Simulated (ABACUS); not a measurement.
## Run report: Ag2S, geometry relaxation (part 1 of 3)

The run: geometry relaxation of Ag2S (Fm-3m, 3 atoms in the cell). Method and program: Kohn-Sham DFT of a periodic cell, PBE, PseudoDojo NC SR 0.4.1 PBE standard, no spin polarisation (ABACUS 3.10.1).

The structure derives from a Materials Project entry.

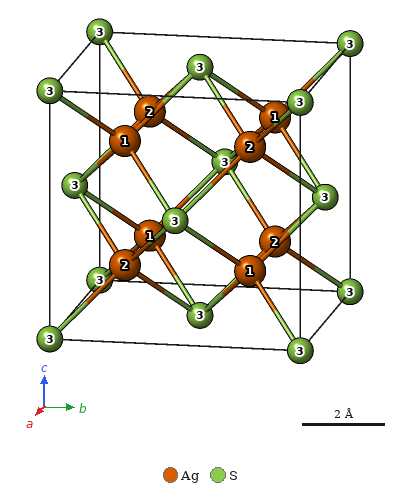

Figure 1. The input geometry (ball-and-stick view of the cell 4 times as large as that of the calculation, set on its symmetry axes, seen slightly off an axis; atoms are numbered from 1 in the order of the input).

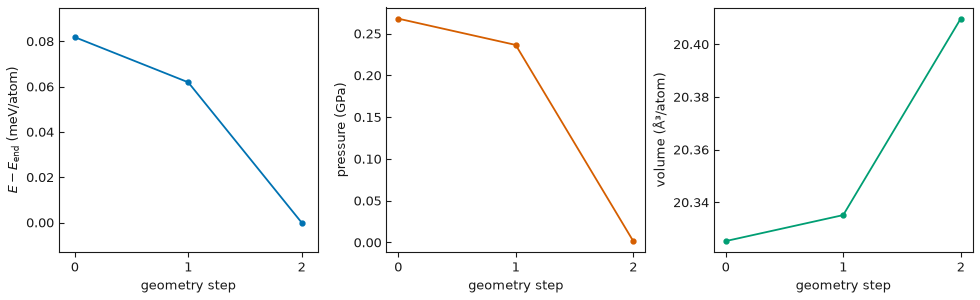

Figure 2. Progress of the relaxation, step by step (steps are counted from 0). No atom moves by more than 0.005 Å relative to the cell. After 2 geometry steps the energy has fallen by 0.1 meV per atom. All forces vanish by symmetry, so only the cell relaxes. Pressure: 0.27 GPa at the start and 0.00 GPa at the end.

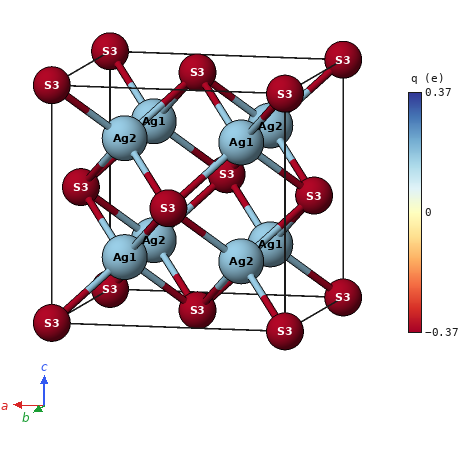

Figure 3. Mulliken charges, as the colour of each atom (ball-and-stick view of the cell 4 times as large as that of the calculation, set on its symmetry axes, seen at an oblique angle; atoms are numbered from 1 in the order of the input). By element: Ag +0.18 and S −0.36 e.

The input that produced these results follows, with the program's output.

Input file
```python
"""Relaxation by an ASE optimiser with ABACUS as a small file-based calculator."""
import re
import subprocess
import spglib
from ase import Atoms
import numpy as np
from ase.calculators.calculator import Calculator, all_changes
from ase.filters import FrechetCellFilter
from ase.io import read
from ase.optimize import BFGS
from ase.stress import full_3x3_to_voigt_6_stress
from ase.units import Bohr, GPa

atoms = read("Ag2S.cif")
cell, frac, numbers = spglib.standardize_cell((atoms.cell[:], atoms.get_scaled_positions(), atoms.numbers), to_primitive=True, symprec=1e-4)
atoms = Atoms(numbers=numbers, cell=cell, scaled_positions=frac, pbc=True)  # the primitive cell
atoms = atoms[(-atoms.numbers).argsort(kind="stable")]  # ABACUS lists atoms element by element
pseudo = {'Ag': 'Ag.upf', 'S': 'S.upf'}
orbital = {'Ag': 'Ag_confined-atom_7au_3s2p2d1f.orb', 'S': 'S_confined-atom_7au_2s2p1d.orb'}
magmoms = None
kmesh = [6, 6, 6]
params = {
    'suffix': 'Ag2S',
    'calculation': 'scf',
    'basis_type': 'lcao',
    'pseudo_dir': './',
    'orbital_dir': './',
    'symmetry': 1,
    'dft_functional': 'pbe',
    'ecutwfc': 100,
    'pseudo_rcut': 10,
    'nspin': 1,
    'nbands': 27,
    'ks_solver': 'genelpa',
    'smearing_method': 'fd',
    'smearing_sigma': 0.00367493,
    'scf_thr': 1e-07,
    'scf_nmax': 100,
    'mixing_type': 'broyden',
    'mixing_beta': 0.7,
    'cal_force': 1,
    'cal_stress': 1,
    'out_mul': 1,
}


def write_input(atoms):
    symbols = atoms.get_chemical_symbols()
    elements = list(dict.fromkeys(symbols))
    lines = ["ATOMIC_SPECIES"] + [f"{e} {atoms.get_masses()[symbols.index(e)]:.4f} {pseudo[e]}" for e in elements]
    if orbital:
        lines += ["", "NUMERICAL_ORBITAL"] + [orbital[e] for e in elements]
    lines += ["", "LATTICE_CONSTANT", f"{1 / Bohr:.10f}", "", "LATTICE_VECTORS"]
    lines += [" ".join(f"{x:.10f}" for x in v) for v in atoms.cell]
    lines += ["", "ATOMIC_POSITIONS", "Direct"]
    for e in elements:
        lines += ["", e, "0.0", str(symbols.count(e))]
        for i, p in enumerate(atoms.get_scaled_positions(wrap=False)):
            if symbols[i] == e:
                mag = "" if magmoms is None else " mag " + " ".join(str(x) for x in (magmoms[i] if isinstance(magmoms[i], list) else [magmoms[i]]))
                lines.append(" ".join(f"{x:.10f}" for x in p) + " 1 1 1" + mag)
    open("STRU", "w").write("\n".join(lines) + "\n")
    open("KPT", "w").write("K_POINTS\n0\nGamma\n%d %d %d 0 0 0\n" % tuple(kmesh))
    open("INPUT", "w").write("INPUT_PARAMETERS\n" + "".join(f"{k:<20s}{v}\n" for k, v in params.items()))


class Abacus(Calculator):
    implemented_properties = ["energy", "free_energy", "forces", "stress"]

    def calculate(self, atoms=None, properties=("energy",), system_changes=all_changes):
        super().calculate(atoms, properties, system_changes)
        write_input(self.atoms)
        subprocess.run(['mpirun', '-np', '4', 'abacus'], check=True)
        log = open("OUT.Ag2S/running_scf.log").read()
        if "charge density convergence is achieved" not in log:
            raise RuntimeError("SCF not converged")
        rows = lambda title, n: np.array([l.split()[-3:] for l in log.split(title)[-1].split("\n")[2:2 + n]], float)
        energy = float(re.findall(r"FINAL_ETOT_IS (\S+)", log)[-1])
        stress = -rows("TOTAL-STRESS", 3) / 10 * GPa  # ABACUS prints kbar, compression positive
        self.results = dict(energy=energy, free_energy=energy, forces=rows("TOTAL-FORCE", len(self.atoms)), stress=full_3x3_to_voigt_6_stress(stress))


atoms.calc = Abacus()
opt = BFGS(FrechetCellFilter(atoms), logfile="opt.log", trajectory="relax.traj")
print("optimiser converged:", opt.run(fmax=0.01, steps=60))
```

File Ag2S.cif
```
data_Ag2S
_cell_length_a 6.24797600
_cell_length_b 6.24797600
_cell_length_c 6.24797600
_cell_angle_alpha 90.00000000
_cell_angle_beta 90.00000000
_cell_angle_gamma 90.00000000
_space_group_name_H-M_alt 'Fm-3m'
_space_group_name_Hall '-F 4 2 3'
_space_group_IT_number 225
loop_
_space_group_symop_operation_xyz
'x,y,z'
'-x,-y,-z'
'-y,x,z'
'y,-x,-z'
'-x,-y,z'
'x,y,-z'
'y,-x,z'
'-y,x,-z'
'x,-y,-z'
'-x,y,z'
'-y,-x,-z'
'y,x,z'
'-x,y,-z'
'x,-y,z'
'y,x,-z'
'-y,-x,z'
'z,x,y'
'-z,-x,-y'
'z,-y,x'
'-z,y,-x'
'z,-x,-y'
'-z,x,y'
'z,y,-x'
'-z,-y,x'
'-z,x,-y'
'z,-x,y'
'-z,-y,-x'
'z,y,x'
'-z,-x,y'
'z,x,-y'
'-z,y,x'
'z,-y,-x'
'y,z,x'
'-y,-z,-x'
'x,z,-y'
'-x,-z,y'
'-y,z,-x'
'y,-z,x'
'-x,z,y'
'x,-z,-y'
'-y,-z,x'
'y,z,-x'
'-x,-z,-y'
'x,z,y'
'y,-z,-x'
'-y,z,x'
'x,-z,y'
'-x,z,-y'
'x,y+1/2,z+1/2'
'-x,-y+1/2,-z+1/2'
'-y,x+1/2,z+1/2'
'y,-x+1/2,-z+1/2'
'-x,-y+1/2,z+1/2'
'x,y+1/2,-z+1/2'
'y,-x+1/2,z+1/2'
'-y,x+1/2,-z+1/2'
'x,-y+1/2,-z+1/2'
'-x,y+1/2,z+1/2'
'-y,-x+1/2,-z+1/2'
'y,x+1/2,z+1/2'
'-x,y+1/2,-z+1/2'
'x,-y+1/2,z+1/2'
'y,x+1/2,-z+1/2'
'-y,-x+1/2,z+1/2'
'z,x+1/2,y+1/2'
'-z,-x+1/2,-y+1/2'
'z,-y+1/2,x+1/2'
'-z,y+1/2,-x+1/2'
'z,-x+1/2,-y+1/2'
'-z,x+1/2,y+1/2'
'z,y+1/2,-x+1/2'
'-z,-y+1/2,x+1/2'
'-z,x+1/2,-y+1/2'
'z,-x+1/2,y+1/2'
'-z,-y+1/2,-x+1/2'
'z,y+1/2,x+1/2'
'-z,-x+1/2,y+1/2'
'z,x+1/2,-y+1/2'
'-z,y+1/2,x+1/2'
'z,-y+1/2,-x+1/2'
'y,z+1/2,x+1/2'
'-y,-z+1/2,-x+1/2'
'x,z+1/2,-y+1/2'
'-x,-z+1/2,y+1/2'
'-y,z+1/2,-x+1/2'
'y,-z+1/2,x+1/2'
'-x,z+1/2,y+1/2'
'x,-z+1/2,-y+1/2'
'-y,-z+1/2,x+1/2'
'y,z+1/2,-x+1/2'
'-x,-z+1/2,-y+1/2'
'x,z+1/2,y+1/2'
'y,-z+1/2,-x+1/2'
'-y,z+1/2,x+1/2'
'x,-z+1/2,y+1/2'
'-x,z+1/2,-y+1/2'
'x+1/2,y,z+1/2'
'-x+1/2,-y,-z+1/2'
'-y+1/2,x,z+1/2'
'y+1/2,-x,-z+1/2'
'-x+1/2,-y,z+1/2'
'x+1/2,y,-z+1/2'
'y+1/2,-x,z+1/2'
'-y+1/2,x,-z+1/2'
'x+1/2,-y,-z+1/2'
'-x+1/2,y,z+1/2'
'-y+1/2,-x,-z+1/2'
'y+1/2,x,z+1/2'
'-x+1/2,y,-z+1/2'
'x+1/2,-y,z+1/2'
'y+1/2,x,-z+1/2'
'-y+1/2,-x,z+1/2'
'z+1/2,x,y+1/2'
'-z+1/2,-x,-y+1/2'
'z+1/2,-y,x+1/2'
'-z+1/2,y,-x+1/2'
'z+1/2,-x,-y+1/2'
'-z+1/2,x,y+1/2'
'z+1/2,y,-x+1/2'
'-z+1/2,-y,x+1/2'
'-z+1/2,x,-y+1/2'
'z+1/2,-x,y+1/2'
'-z+1/2,-y,-x+1/2'
'z+1/2,y,x+1/2'
'-z+1/2,-x,y+1/2'
'z+1/2,x,-y+1/2'
'-z+1/2,y,x+1/2'
'z+1/2,-y,-x+1/2'
'y+1/2,z,x+1/2'
'-y+1/2,-z,-x+1/2'
'x+1/2,z,-y+1/2'
'-x+1/2,-z,y+1/2'
'-y+1/2,z,-x+1/2'
'y+1/2,-z,x+1/2'
'-x+1/2,z,y+1/2'
'x+1/2,-z,-y+1/2'
'-y+1/2,-z,x+1/2'
'y+1/2,z,-x+1/2'
'-x+1/2,-z,-y+1/2'
'x+1/2,z,y+1/2'
'y+1/2,-z,-x+1/2'
'-y+1/2,z,x+1/2'
'x+1/2,-z,y+1/2'
'-x+1/2,z,-y+1/2'
'x+1/2,y+1/2,z'
'-x+1/2,-y+1/2,-z'
'-y+1/2,x+1/2,z'
'y+1/2,-x+1/2,-z'
'-x+1/2,-y+1/2,z'
'x+1/2,y+1/2,-z'
'y+1/2,-x+1/2,z'
'-y+1/2,x+1/2,-z'
'x+1/2,-y+1/2,-z'
'-x+1/2,y+1/2,z'
'-y+1/2,-x+1/2,-z'
'y+1/2,x+1/2,z'
'-x+1/2,y+1/2,-z'
'x+1/2,-y+1/2,z'
'y+1/2,x+1/2,-z'
'-y+1/2,-x+1/2,z'
'z+1/2,x+1/2,y'
'-z+1/2,-x+1/2,-y'
'z+1/2,-y+1/2,x'
'-z+1/2,y+1/2,-x'
'z+1/2,-x+1/2,-y'
'-z+1/2,x+1/2,y'
'z+1/2,y+1/2,-x'
'-z+1/2,-y+1/2,x'
'-z+1/2,x+1/2,-y'
'z+1/2,-x+1/2,y'
'-z+1/2,-y+1/2,-x'
'z+1/2,y+1/2,x'
'-z+1/2,-x+1/2,y'
'z+1/2,x+1/2,-y'
'-z+1/2,y+1/2,x'
'z+1/2,-y+1/2,-x'
'y+1/2,z+1/2,x'
'-y+1/2,-z+1/2,-x'
'x+1/2,z+1/2,-y'
'-x+1/2,-z+1/2,y'
'-y+1/2,z+1/2,-x'
'y+1/2,-z+1/2,x'
'-x+1/2,z+1/2,y'
'x+1/2,-z+1/2,-y'
'-y+1/2,-z+1/2,x'
'y+1/2,z+1/2,-x'
'-x+1/2,-z+1/2,-y'
'x+1/2,z+1/2,y'
'y+1/2,-z+1/2,-x'
'-y+1/2,z+1/2,x'
'x+1/2,-z+1/2,y'
'-x+1/2,z+1/2,-y'
loop_
_atom_site_label
_atom_site_type_symbol
_atom_site_symmetry_multiplicity
_atom_site_Wyckoff_symbol
_atom_site_fract_x
_atom_site_fract_y
_atom_site_fract_z
_atom_site_occupancy
Ag1 Ag 8 c 0.2500000000 0.7500000000 0.7500000000 1
S1 S 4 a 0.0000000000 0.0000000000 0.0000000000 1
```

File INPUT
```
INPUT_PARAMETERS
suffix              Ag2S
calculation         scf
basis_type          lcao
pseudo_dir          ./
orbital_dir         ./
symmetry            1
dft_functional      pbe
ecutwfc             100
pseudo_rcut         10
nspin               1
nbands              27
ks_solver           genelpa
smearing_method     fd
smearing_sigma      0.00367493
scf_thr             1e-07
scf_nmax            100
mixing_type         broyden
mixing_beta         0.7
cal_force           1
cal_stress          1
out_mul             1
```

File STRU
```
ATOMIC_SPECIES
Ag 107.8682 Ag.upf
S 32.0600 S.upf

NUMERICAL_ORBITAL
Ag_confined-atom_7au_3s2p2d1f.orb
S_confined-atom_7au_2s2p1d.orb

LATTICE_CONSTANT
1.8897261258

LATTICE_VECTORS
0.0000000000 3.1283085298 3.1283085298
3.1283085298 0.0000000000 3.1283085298
3.1283085298 3.1283085298 0.0000000000

ATOMIC_POSITIONS
Direct

Ag
0.0
2
0.2500000000 0.2500000000 0.2500000000 1 1 1
0.7500000000 0.7500000000 0.7500000000 1 1 1

S
0.0
1
0.0000000000 0.0000000000 -0.0000000000 1 1 1
```

File KPT
```
K_POINTS
0
Gamma
6 6 6 0 0 0
```

Launch command:
```bash
OMP_NUM_THREADS=1 python run_abacus.py > log
```

The program's output
```
ABACUS v3.10.1

               Atomic-orbital Based Ab-initio Computation at UStc

 ------------------------------------------------------------------------------------

 READING GENERAL INFORMATION
                           global_out_dir = OUT.Ag2S/
                           global_in_card = INPUT
                               pseudo_dir = ./
                              orbital_dir = ./
                                    DSIZE = 4
                                    GSIZE = 1

 READING UNITCELL INFORMATION
                                    ntype = 2
                  lattice constant (Bohr) = 1.88973
              lattice constant (Angstrom) = 1

 READING ATOM TYPE 1
                               atom label = Ag
                      L=0, number of zeta = 3
                      L=1, number of zeta = 2
                      L=2, number of zeta = 2
                      L=3, number of zeta = 1
             number of atom for this type = 2

 READING ATOM TYPE 2
                               atom label = S
                      L=0, number of zeta = 2
                      L=1, number of zeta = 2
                      L=2, number of zeta = 1
             number of atom for this type = 1

                        TOTAL ATOM NUMBER = 3
DIRECT COORDINATES
    atom                   x                   y                   z     mag                  vx                  vy                  vz
taud_Ag1            0.2500000000        0.2500000000        0.2500000000  0.0000        0.0000000000        0.0000000000        0.0000000000
taud_Ag2            0.7500000000        0.7500000000        0.7500000000  0.0000        0.0000000000        0.0000000000        0.0000000000
taud_S1            0.0000000000        0.0000000000        0.0000000000  0.0000        0.0000000000        0.0000000000        0.0000000000

                          Volume (Bohr^3) = 413.195
                             Volume (A^3) = 61.2291
```

Cost: the PBE cell relaxation behind this (3 atoms in its input) needed 30 s on 4 MPI ranks of Intel Xeon Platinum 8259CL (Skylake/Cascade Lake). The host was shared with other jobs, which can slow a run.
